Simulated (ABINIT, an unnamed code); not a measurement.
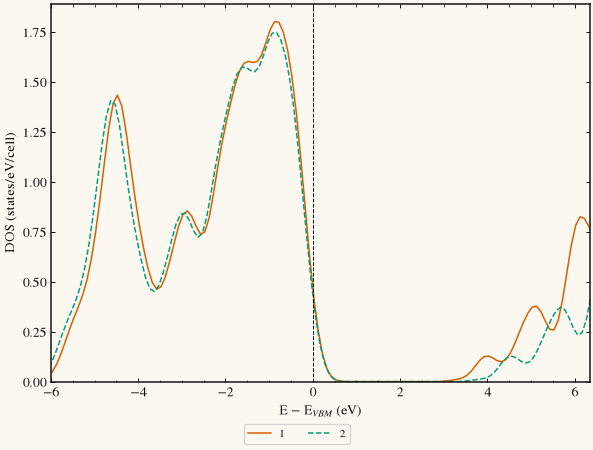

Total densities of states of zincblende AlN, space group F-43m (No. 216), 2 atoms in the primitive cell (cubic a = 4.368 Å), by two methods on the same cell. The DOS curves are built from the levels of the k mesh with Gaussians 0.55 eV wide, which also blur the band edges; ripples of that width can come from the mesh. Each is counted from its own valence-band top.

### Which curve is which? The methods: SCAN (ABINIT), revPBE (unnamed code).

1 is revPBE (unnamed code); 2 is SCAN (ABINIT). revPBE (unnamed code) gives a gap of 3.35 eV and SCAN (ABINIT) gives a gap of 3.89 eV.

Settings. revPBE (unnamed code): unnamed-code PAW, no spin polarisation, no spin-orbit coupling, 10×10×10 k mesh, 420 eV cutoff, Fermi-Dirac smearing of 0.05 eV (unnamed code). SCAN (ABINIT): JTH PAW PBE v2.0, no spin polarisation, no spin-orbit coupling, 10×10×10 k mesh, 816 eV cutoff, Fermi-Dirac smearing of 0.05 eV (ABINIT).

Gaps are the smallest over all k points computed. The two runs differ in program as well. The cell is at 8 GPa in revPBE (unnamed code) and 3 GPa in SCAN (ABINIT). The PAW data sets were made with another functional. LDA, GGA and most meta-GGA functionals understate gaps. The usual form of AlN is wurtzite.

Wall times with 2 atoms in the input: revPBE band structure in the unnamed code, 2.4 s on 2 threads of Intel Xeon at 2.5 GHz (Skylake/Cascade Lake). Time covers all that its run computed. The hosts were shared with other jobs. The unnamed code was a development build.
